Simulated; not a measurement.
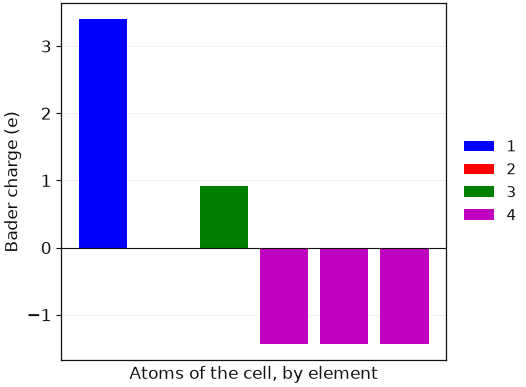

Bader charges of the atoms (positive: electrons lost).

The material is CsHSO₃, space group R3m (No. 160), 6 atoms in the cell.

DFT r2SCAN, scalar-relativistic, plane waves, PAW, no spin polarisation, 6×6×6 k mesh, 500 eV cutoff, Gaussian smearing of 0.02 eV.

**Which number is which element?**

1 is S; 2 is H; 3 is Cs; 4 is O. The Bader charges are S +3.40 e, Cs +0.91 e, H 0.00 e and O −1.44 e.

The r2SCAN single point behind this (6 atoms in its input) took 5.3 min on one thread of AMD EPYC (Zen 3), with a peak memory of 0.66 GiB. The host was shared, so the time is rough. The program was a development build.
